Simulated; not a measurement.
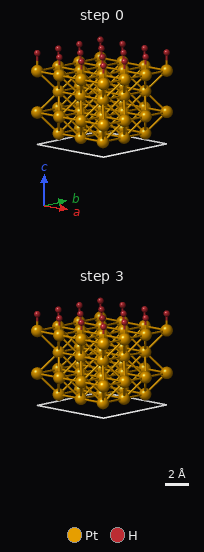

The structure of a slab of composition HPt4 (cut from the Fm-3m phase) before (top) and after (bottom) a constrained relaxation, at one scale.

Style: ball-and-stick. Shown: the 3 × 3 repeat of the cell, outlined in the plane, without the vacuum, from a free direction.

Case: H put at a top Pt site. The slab is the (1 0 0) face of Pt with H on it. 2 atoms are held fixed.

Computed with DFT PBEsol, scalar-relativistic, plane waves, PAW. Set-up: plane-wave cutoff 420 eV; k-point mesh 10 × 10 × 1; occupations gaussian; smearing width 0.1 eV; no spin polarisation; dipole correction; atoms relaxed in a fixed cell; force threshold 0.03 eV/Å; at most 70 steps.

### What changed between the two?

Over 3 geometry steps the energy falls by 0.133 eV per cell of the calculation. Largest force component left free by the constraints: 2.2 eV/Å at the start, 0.011 eV/Å at the end. The atom that moves furthest is a Pt atom (0.11 Å along the normal (+c)). By element the largest moves are Pt 0.11 Å, H 0.01 Å. The cell doesn't change. Some distances before and after: H–Pt 1.680 → 1.559 Å, Pt–Pt 2.728 → 2.791 Å, Pt–Pt 2.753 → 2.770 Å.

Limits of the set-up: the periodic images lie only 2.8 Å apart, so the values are limited by the cell's size.

The PBEsol relaxation behind this (5 atoms in its input) took 31 s on 2 threads of Arm Neoverse V2, with a peak memory of 0.47 GiB. Command: `dft run input.yaml --threads 2 --pin off --max-ram 5120MiB --backend cpu --events-out ev --progress --plain --runs-dir out`. The host was shared, and the program was a development build.
